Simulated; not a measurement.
**Geometry relaxation, with input and output: Al2As2O (part 1 of 3)**

The run: geometry relaxation of Al2As2O (slab, 5 atoms in the cell). Method and program: DFT PBE, scalar-relativistic, plane waves, PAW, PAW set soft_1, spin-polarised.

The structure derives from an entry of the Crystallography Open Database. The input holds or restrains some coordinates. Figures and captions count atoms from 1; the log counts them from 0 in places.

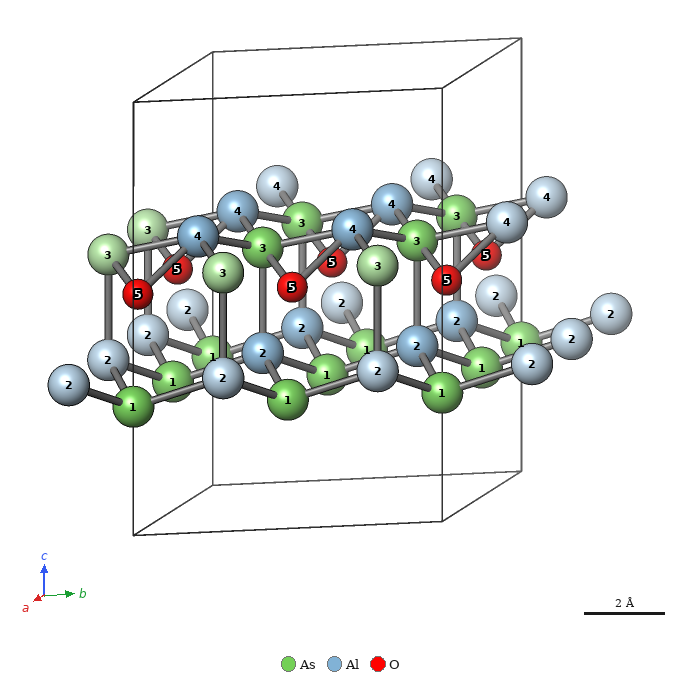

Fig. 1: The structure as given in the input (ball-and-stick view of the 2 × 2 repeat of the cell, with the vacuum cut short, seen slightly off an axis; neighbours outside the cell are drawn fainter; atoms are numbered from 1 in the order of the input).

## Input
```yaml
crystal:
  lattice:
    - [4.0498608252, 0.0, 0.0]
    - [-2.0249304126, 3.5072823564, 0.0]
    - [0.0, 0.0, 19.5833431888]
  atoms:
    - { symbol: As, position: [0.0, 0.0, 0.2042552164] }
    - { symbol: Al, position: [0.3333333333, 0.6666666667, 0.2464683549] }
    - { symbol: As, position: [0.3333333333, 0.6666666667, 0.3841117639] }
    - { symbol: Al, position: [0.6666666667, 0.3333333333, 0.412766253] }
    - { symbol: O, position: [0.8888888889, 1.0, 0.3475383235], spin: 2.0 }
basis:
  ecutwfc: 420
kpoints:
  mp_grid: { grid: [9, 9, 1] }
hamiltonian:
  xc: pbe
  pseudopotentials: { kind: paw, paw: { folder: soft_1 } }
scf:
  occupations: { method: gaussian, width: 0.05 }
output:
  forces: true
  eigenvalues: true
  populations: true
  write_density: true
  write_potential: true
  elf: true
  volumetric_format: npy
magnetization:
  spin_polarized: true
relax:
  adjacent_minimum: "off"
  f_tol: 0.025
  max_steps: 16
  constraints: [{ sites: [0, 1, 2, 3] }, { sites: [4], fix: xy }]
efield:
  axis: 3
  dipole_correction: true
  ramp_width: 0.04
```

Run on 1 thread of Intel Xeon (Granite Rapids), 32 GiB of memory available, shared host.

Launch command:
```bash
dft run input.yaml --threads 1 --pin off --max-ram 3072MiB --backend cpu --events-out ev --progress --plain --runs-dir out
```

## Output
```
Engine: dft, x86_64-unknown-linux-gnu
Pseudopotentials: kind: paw
Pseudopotential: As, paw, valence charge 15, recommended cutoff 420 eV (normal), [file]
Pseudopotential: Al, paw, valence charge 3, recommended cutoff 420 eV (normal), [file]
Pseudopotential: O, paw, valence charge 6, recommended cutoff 420 eV (normal), [file]
Functional definition: PBE
  parameter kappa = 0.804
  parameter beta = 0.06672455060314922
  exchange = pbe_x(kappa = kappa, mu = beta*pi^2/3)
  correlation = pbe_c(beta = beta)
Crystal: 5 atoms, lattice volume = 278.162 Å³
Basis set: ecut = 420 eV, 5465 PW (Γ), exchange–correlation on 60×60×270 points (8 copies of the dense FFT grid, shifted against one another)
Bands: 27, of which v1, the nominal top of the filled ones, is band 21 counted from 1 (20 counted from 0)
Symmetry: 1 space group operations
k-points: 41 of 81 (time reversal used)
Non-local potential: As, projectors of the file, l = 0: 2, l = 1: 2, l = 2: 3, l = 3: 1
Non-local potential: Al, projectors of the file, l = 0: 2, l = 1: 2, l = 2: 1
Non-local potential: O, projectors of the file, l = 0: 2, l = 1: 2, l = 2: 1
PAW form: soft (Blöchl's): semilocal exchange-correlation on the pseudo side does not see the compensation charge
PAW one-centre angular grid: As, 590 points (default); XC on 64 Gauss nodes
PAW one-centre angular grid: Al, 110 points (default); XC on 64 Gauss nodes
PAW one-centre angular grid: O, 110 points (default); XC on 64 Gauss nodes
Initial density: superposition of atomic densities (neutral atoms: chi_scale 0, normalization atom)
Starting moments: Σ|m| = 2 μB on 1 of 5 sites
Initial wavefunctions: pseudopotential atomic-orbital guess
Functional: x = pbe(κ = 0.804, μ = 0.2195149727645171), c = pbe(β = 0.06672455060314922)
SCF iter   1: F=—  HF=-11352.334774 eV  |F-HF|=—  |Δ(HF+E_count)|=         —  Δρ=4.71e-2 (↑1.28e-2 ↓4.71e-2)  dr2=8.89e0  dr2_m=1.72e0  M=0.738 μB ∫|m|=0.889 μB  β_m=0.30  ethr=3.10e-3  p=0.000 e·Å  D=1.69e-7 V/Å  ΔV_dip=-0.00 eV  dr2_dipole=6.76e-2  V_vac-E_F(+/−)=6.69/6.69 eV  ⟨swp⟩=7.6  Hψ=11264  notcnv=0
efield: sawtooth ramp at fractional position 0.7885 (placed from the atoms, in the widest stretch of the axis that holds none; the zero of the levels goes with the place), width 0.0400; the density the first Hamiltonian is built on has a dipole p = 0.000 e·Å; the dipole correction subtracts the counter field D = 1.69e-7 V/Å, which shifts the + side's vacuum level by -0.00 eV against the − side's; the planar-averaged density in the ramp window peaks in size at 8.0e-7 e/Å³
preconditioner: auto → LDOS  [metal: Δε(μ)=0.005 eV  Ē_g=8.411 eV  σ=0.050 eV  W_gap=0.05  n_scr=42 (ndim 8)  ℏωp=10.0 eV  f_vac=0.587  D(μ)=4.93/eV (n_scr^D=10)]
spin=Collinear: LDOS preconditioning applied to the charge; magnetization (m = ρ↑ − ρ↓) channel mixes plain (no charge-response kernel on spin).
SCF iter   2: F=—  HF=-11352.242043 eV  |F-HF|=—  |Δ(HF+E_count)|=   9.27e-2  Δρ=3.88e-2 (↑8.30e-3 ↓3.88e-2)  dr2=7.17e0  dr2_m=9.70e-1  M=0.503 μB ∫|m|=0.741 μB  β_m=0.30  ethr=3.10e-3  p=0.046 e·Å  D=2.96e-2 V/Å  ΔV_dip=-0.58 eV  dr2_dipole=1.83e-5  V_vac-E_F(+/−)=5.92/6.50 eV  ⟨swp⟩=2.0  Hψ=3237  notcnv=0  defer=99  κ⁻¹=1.0e0(r=1)
SCF iter   3: F=—  HF=-11351.674963 eV  |F-HF|=—  |Δ(HF+E_count)|=   5.67e-1  Δρ=2.70e-2 (↑7.29e-3 ↓2.70e-2)  dr2=3.36e0  dr2_m=5.00e-1  M=0.449 μB ∫|m|=0.679 μB  β_m=0.30  ethr=3.10e-3  p=0.121 e·Å  D=7.86e-2 V/Å  ΔV_dip=-1.54 eV  dr2_dipole=1.08e-1  V_vac-E_F(+/−)=4.45/5.99 eV  ⟨swp⟩=3.5  Hψ=3981  notcnv=0  defer=99  κ⁻¹=4.8e-2(r=2)
SCF iter   4: F=—  HF=-11351.530497 eV  |F-HF|=—  |Δ(HF+E_count)|=   1.44e-1  Δρ=1.75e-2 (↑4.14e-3 ↓1.75e-2)  dr2=1.10e0  dr2_m=2.35e-1  M=0.504 μB ∫|m|=0.660 μB  β_m=0.30  ethr=3.10e-3  p=0.110 e·Å  D=7.18e-2 V/Å  ΔV_dip=-1.41 eV  dr2_dipole=8.52e-4  V_vac-E_F(+/−)=4.19/5.60 eV  ⟨swp⟩=2.0  Hψ=2906  notcnv=0  defer=100  κ⁻¹=4.7e-3(r=3)
SCF iter   5: F=—  HF=-11351.476849 eV  |F-HF|=—  |Δ(HF+E_count)|=   5.36e-2  Δρ=1.19e-2 (↑4.22e-3 ↓1.19e-2)  dr2=3.92e-1  dr2_m=1.29e-1  M=0.489 μB ∫|m|=0.617 μB  β_m=0.30  ethr=2.63e-3  p=0.123 e·Å  D=7.98e-2 V/Å  ΔV_dip=-1.56 eV  dr2_dipole=1.44e-3  V_vac-E_F(+/−)=3.79/5.35 eV  ⟨swp⟩=1.7  Hψ=2706  notcnv=0  defer=95  κ⁻¹=9.7e-4(r=4)
SCF iter   6: F=—  HF=-11351.485366 eV  |F-HF|=—  |Δ(HF+E_count)|=   8.52e-3  Δρ=7.73e-3 (↑3.64e-3 ↓7.73e-3)  dr2=1.14e-1  dr2_m=7.75e-2  M=0.464 μB ∫|m|=0.576 μB  β_m=0.30  ethr=9.34e-4  p=0.109 e·Å  D=7.08e-2 V/Å  ΔV_dip=-1.39 eV  dr2_dipole=8.34e-3  V_vac-E_F(+/−)=3.78/5.16 eV  ⟨swp⟩=2.4  Hψ=2702  notcnv=0  defer=98  κ⁻¹=5.1e-4(r=5)
SCF iter   7: F=—  HF=-11351.497861 eV  |F-HF|=—  |Δ(HF+E_count)|=   1.25e-2  Δρ=6.05e-3 (↑3.51e-3 ↓6.05e-3)  dr2=6.86e-2  dr2_m=5.41e-2  M=0.412 μB ∫|m|=0.526 μB  β_m=0.30  ethr=2.72e-4  p=0.108 e·Å  D=7.04e-2 V/Å  ΔV_dip=-1.38 eV  dr2_dipole=6.09e-3  V_vac-E_F(+/−)=3.74/5.12 eV  ⟨swp⟩=1.7  Hψ=2533  notcnv=0  defer=100  κ⁻¹=3.5e-4(r=6)
SCF iter   8: F=—  HF=-11351.500113 eV  |F-HF|=—  |Δ(HF+E_count)|=   2.25e-3  Δρ=4.64e-3 (↑3.19e-3 ↓4.64e-3)  dr2=1.52e-2  dr2_m=3.78e-2  M=0.373 μB ∫|m|=0.489 μB  β_m=0.30  ethr=1.63e-4  p=0.103 e·Å  D=6.67e-2 V/Å  ΔV_dip=-1.31 eV  dr2_dipole=2.41e-4  V_vac-E_F(+/−)=3.88/5.19 eV  ⟨swp⟩=3.0  Hψ=3440  notcnv=0  defer=100  κ⁻¹=5.4e-5(r=7)
SCF iter   9: F=—  HF=-11351.507735 eV  |F-HF|=—  |Δ(HF+E_count)|=   7.62e-3  Δρ=4.11e-3 (↑4.11e-3 ↓2.62e-3)  dr2=1.89e-2  dr2_m=2.79e-2  M=0.335 μB ∫|m|=0.445 μB  β_m=0.30  ethr=3.63e-5  p=0.105 e·Å  D=6.86e-2 V/Å  ΔV_dip=-1.34 eV  dr2_dipole=1.29e-4  V_vac-E_F(+/−)=3.75/5.09 eV  ⟨swp⟩=2.2  Hψ=3493  notcnv=0  defer=101  κ⁻¹=3.6e-5(r=8)
SCF iter  10: F=—  HF=-11351.512557 eV  |F-HF|=—  |Δ(HF+E_count)|=   4.82e-3  Δρ=3.29e-3 (↑2.85e-3 ↓3.29e-3)  dr2=1.67e-3  dr2_m=2.39e-2  M=0.282 μB ∫|m|=0.400 μB  β_m=0.79  ethr=3.63e-5  p=0.104 e·Å  D=6.80e-2 V/Å  ΔV_dip=-1.33 eV  dr2_dipole=1.24e-4  V_vac-E_F(+/−)=3.85/5.18 eV  ⟨swp⟩=2.4  Hψ=2952  notcnv=0  defer=103
Mixer restart at iter 10: flushing history
spin-set hold released at iteration 10 (site moments contracting): the magnetisation degrees of freedom join the quasi-Newton model from the next iteration; the mixer history was flushed
SCF iter  11: F=—  HF=-11351.521137 eV  |F-HF|=—  |Δ(HF+E_count)|=   8.58e-3  Δρ=2.28e-3 (↑1.82e-3 ↓2.28e-3)  dr2=1.52e-3  dr2_m=1.06e-2  M=0.188 μB ∫|m|=0.308 μB  β_m=0.64  ethr=3.98e-6  p=0.104 e·Å  D=6.79e-2 V/Å  ΔV_dip=-1.33 eV  dr2_dipole=2.62e-7  V_vac-E_F(+/−)=3.85/5.18 eV  ⟨swp⟩=2.0  Hψ=3117  notcnv=0  defer=103
density mixer auto → msr1: a metal under ldos (density of states about μ 1.10 of a free-electron gas's, 42 screened modes)
SCF iter  12: F=—  HF=-11351.536355 eV  |F-HF|=—  |Δ(HF+E_count)|=   1.52e-2  Δρ=6.35e-4 (↑4.24e-4 ↓6.35e-4)  dr2=5.67e-4  dr2_m=6.39e-4  M=0.024 μB ∫|m|=0.118 μB  β_m=0.82  ethr=3.63e-6  p=0.104 e·Å  D=6.79e-2 V/Å  ΔV_dip=-1.33 eV  dr2_dipole=1.88e-8  V_vac-E_F(+/−)=3.85/5.18 eV  ⟨swp⟩=3.4  Hψ=4412  notcnv=0  defer=103
SCF iter  13: F=—  HF=-11351.540623 eV  |F-HF|=—  |Δ(HF+E_count)|=   4.27e-3  Δρ=2.28e-4 (↑2.28e-4 ↓1.69e-4)  dr2=6.28e-4  dr2_m=7.27e-5  M=-0.007 μB ∫|m|=0.046 μB  β_m=0.80  ethr=1.35e-6  p=0.103 e·Å  D=6.72e-2 V/Å  ΔV_dip=-1.32 eV  dr2_dipole=1.86e-4  V_vac-E_F(+/−)=3.85/5.17 eV  ⟨swp⟩=2.7  Hψ=4361  notcnv=0  defer=98
SCF iter  14: F=—  HF=-11351.540708 eV  |F-HF|=—  |Δ(HF+E_count)|=   8.51e-5  Δρ=1.15e-4 (↑1.15e-4 ↓1.13e-4)  dr2=9.03e-6  dr2_m=3.15e-5  M=-0.008 μB ∫|m|=0.034 μB  β_m=0.90  ethr=3.72e-8  p=0.104 e·Å  D=6.78e-2 V/Å  ΔV_dip=-1.33 eV  dr2_dipole=1.22e-6  V_vac-E_F(+/−)=3.84/5.17 eV  ⟨swp⟩=19.6  Hψ=23788  notcnv=0
SCF iter  15: F=—  HF=-11351.540795 eV  |F-HF|=—  |Δ(HF+E_count)|=   8.69e-5  Δρ=6.34e-5 (↑5.82e-5 ↓6.34e-5)  dr2=1.06e-5  dr2_m=8.61e-6  M=-0.006 μB ∫|m|=0.020 μB  β_m=0.95  ethr=2.15e-8  p=0.104 e·Å  D=6.74e-2 V/Å  ΔV_dip=-1.32 eV  dr2_dipole=1.25e-6  V_vac-E_F(+/−)=3.85/5.17 eV  ⟨swp⟩=16.0  Hψ=22108  notcnv=0
SCF iter  16: F=—  HF=-11351.540822 eV  |F-HF|=—  |Δ(HF+E_count)|=   2.71e-5  Δρ=3.81e-5 (↑3.36e-5 ↓3.81e-5)  dr2=8.96e-6  dr2_m=2.93e-6  M=-0.004 μB ∫|m|=0.014 μB  β_m=0.98  ethr=2.15e-8  p=0.104 e·Å  D=6.77e-2 V/Å  ΔV_dip=-1.33 eV  dr2_dipole=2.17e-6  V_vac-E_F(+/−)=3.84/5.17 eV  ⟨swp⟩=14.3  Hψ=21221  notcnv=0
SCF iter  17: F=—  HF=-11351.540834 eV  |F-HF|=—  |Δ(HF+E_count)|=   1.17e-5  Δρ=2.27e-5 (↑2.00e-5 ↓2.27e-5)  dr2=9.47e-7  dr2_m=1.00e-6  M=-0.002 μB ∫|m|=0.008 μB  β_m=0.99  ethr=2.13e-8  p=0.104 e·Å  D=6.76e-2 V/Å  ΔV_dip=-1.32 eV  dr2_dipole=1.34e-7  V_vac-E_F(+/−)=3.84/5.17 eV  ⟨swp⟩=13.7  Hψ=20896  notcnv=0
SCF iter  18: F=—  HF=-11351.540839 eV  |F-HF|=—  |Δ(HF+E_count)|=   5.43e-6  Δρ=8.10e-6 (↑8.08e-6 ↓8.10e-6)  dr2=1.23e-7  dr2_m=1.43e-7  M=-0.001 μB ∫|m|=0.003 μB  β_m=0.99  ethr=2.26e-9  p=0.104 e·Å  D=6.76e-2 V/Å  ΔV_dip=-1.32 eV  dr2_dipole=9.43e-9  V_vac-E_F(+/−)=3.84/5.17 eV  ⟨swp⟩=13.4  Hψ=20620  notcnv=0
SCF iter  19: F=—  HF=-11351.540840 eV  |F-HF|=—  |Δ(HF+E_count)|=   7.07e-7  Δρ=4.38e-6 (↑4.38e-6 ↓3.87e-6)  dr2=4.35e-8  dr2_m=3.21e-8  M=-0.000 μB ∫|m|=0.001 μB  β_m=0.92  ethr=2.92e-10  p=0.104 e·Å  D=6.76e-2 V/Å  ΔV_dip=-1.32 eV  dr2_dipole=3.59e-11  V_vac-E_F(+/−)=3.84/5.17 eV  ⟨swp⟩=11.4  Hψ=17386  notcnv=0
SCF iter  20: F=-11351.540840 eV  HF=-11351.540840 eV  |F-HF|=1.08e-8  |Δ(HF+E_count)|=   1.34e-7  Δρ=1.51e-6 (↑1.51e-6 ↓1.39e-6)  dr2=1.76e-8  dr2_m=4.02e-9  M=-0.000 μB ∫|m|=0.000 μB  ethr=1.04e-10  p=0.104 e·Å  D=6.76e-2 V/Å  ΔV_dip=-1.32 eV  dr2_dipole=1.91e-9  V_vac-E_F(+/−)=3.84/5.17 eV  ⟨swp⟩=11.6  Hψ=15995  notcnv=0
WARN: the starting moments were not kept: the SCF closed with an absolute magnetisation of 3.3e-4 μB, where they sum to 2 μB in size (1 site). That is at most 0.1 of that sum. Measured as dr2_m measures the in/out step, that magnetisation stands 1.0e-8 eV from none, at or under the dr2_threshold of 1.6e-5 eV: it is no larger than a step whose dr2_m would equal this threshold. The system may hold no moment; this SCF shows only that its start led to no more than that. To try another start: raise the starting moments (crystal.atoms[].spin, magnetization.per_species, magnetization.initial_magnetization, or on a non-collinear deck that types none of these the spinor_matrix: blocks that start its atoms; where the total moment is fixed, keep their sum and leave initial_magnetization as it is; typed ones take the place of any that the run laid by itself, positive ones on a crystal's lanthanoids without a Hubbard term where scf.initial_density.shell_occupations: [] is typed) or, if the notice of its spin-set hold's release reads "site moments contracting" or "site moments show no strong build", lengthen the hold (scf.mixing.spin_hold: { on: { confirm: 4 } }). Each may lead to a state that holds a moment. A second SCF, from the converged charge density, with the starting moments and any scf.initial_density.shell_occupations laid on it anew, would have followed, and was not run: the deck does not ask for one (magnetization.retry_lost_moments is false, the default). To let it run, set magnetization.retry_lost_moments: true and run the deck again, where that key's refused combinations let it; where memory then withholds it, that run's warning says so.
SCF 1 converged in 20 iterations: F = -11351.540840 eV  dr2 = 1.76e-8
  greatest PAW one-centre occupation: 0.999 electrons in one spin orbital (limit 2), on the As atom at site 2 (counted from 0), in its partial waves of l = 2
relax step   1: F+E_penalty+E_count = -11351.54084016 eV  Δ(F+E_penalty+E_count) = +0.000e0 eV  max|allowed force component| = 2.861e-1 eV/Å  Δτ_max = 0.0000 Å  (20 SCF iters, dr2 threshold 1.56e-5 eV, accepted)
Initial density: handed on by an earlier stage of this run
Starting moments: Σ|m| = 2 μB on 1 of 5 sites; this step starts from the density that it was given
Initial wavefunctions: those handed on with the density
iter 1 solved again at ethr=1.09e-4 eV; its pass at ethr=3.10e-3 eV (dr2=4.57e-2 eV) is discarded
```

Run time: the PBE relaxation behind this (5 atoms in its input) took 12 min (wall time) on one thread of Intel Xeon 6975P-C (Granite Rapids). The machine was shared, so the time is rough. The program was a development build.
